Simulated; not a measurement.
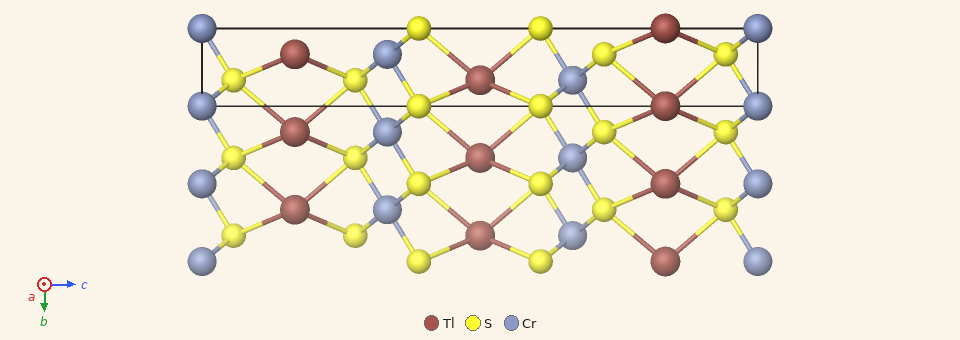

Projection along an edge of the hexagonal mesh, stacking direction c to the right. Every atom sits on one of the three columns of the mesh; call them A, B, C in the order in which they first turn up. The sequence starts with the first layer at or above the cell's origin.

System TlCrS2 (space group R3m, No. 160); source of the atomic positions: coordinates from a relaxation (final pressure about 1.5 GPa) with DFT, PAW plane waves, pbe.

Question: Give the sequence of layers in one repeat, with element and column.

Answer: Cr(A) – S(B) – Tl(C) – S(B) – Cr(C) – S(A) – Tl(B) – S(A) – Cr(B) – S(C) – Tl(A) – S(C) (twelve layers in 22.15 Å).

Question: How are the S layers alone stacked?

Answer: S layers alone: BBAACC, a sequence in which some neighbouring layers lie directly above each other.

Question: Which positions between or in the S layers do the other atoms fill?

Answer: Tl: three trigonal-prismatic sites; Cr: three octahedral sites (per hexagonal cell).

The run behind this (8 atoms in its input) needed 2.7 min of wall time on 2 threads of Arm Neoverse V2, with a peak memory of 1.5 GiB. The host was shared, so the time is rough. The program was a development build.
